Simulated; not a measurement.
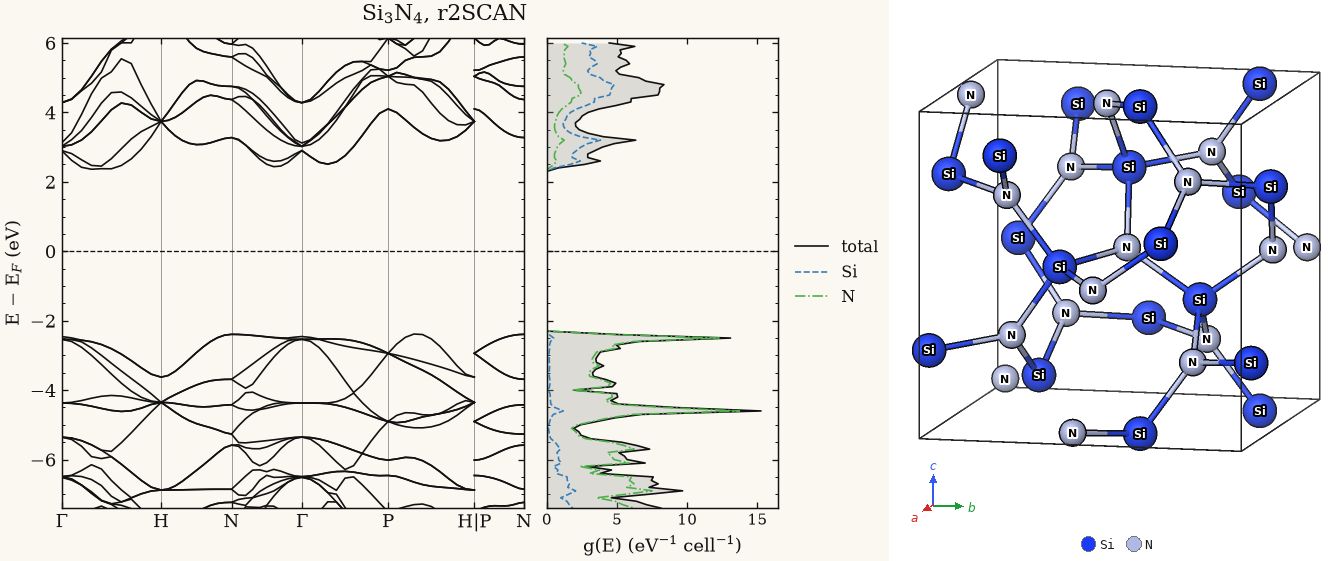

Band structure and density of states, beside the structure. Energies are counted from the Fermi level. The partial curves are projected on Löwdin-orthogonalised atomic shells.

Calculation on Si3N4, space group I-43d (No. 220), 14 atoms in the cell.

DFT r2SCAN, scalar-relativistic, plane waves, PAW, no spin polarisation, 6×6×6 k mesh, 500 eV cutoff.

Read off the fundamental gap and say whether it is direct.

Answer. An insulator. The gap along this path is 4.75 eV and indirect, from the valence-band top between P and H to the conduction-band bottom between Γ and H; the smallest direct gap is 4.92 eV, between N and Γ.

Which states form the band edges?

Answer. By projected weight, the top eV of the valence band is N almost alone; the bottom eV of the conduction band is Si (75 %) and N (25 %).

What are the direct gaps at N, P and Γ?

Answer. The direct gaps are 5.67 eV at N, 7.04 eV at P and 5.36 eV at Γ.

How much do the top valence band and the lowest conduction band disperse along the path?

Answer. The top valence band spans 1.2 eV and the lowest conduction band 1.7 eV.

The r2SCAN single point behind this (14 atoms in its input) took 50 s on 4 threads of Intel Xeon at 2.5 GHz (Skylake/Cascade Lake), with a peak memory of 1.1 GiB. Command: `dft run input.yaml --threads 4 --pin off --max-ram 10240MiB --backend cpu --events-out ev --progress --plain --runs-dir out`. The host was shared, so the time is rough. The program was a development build.
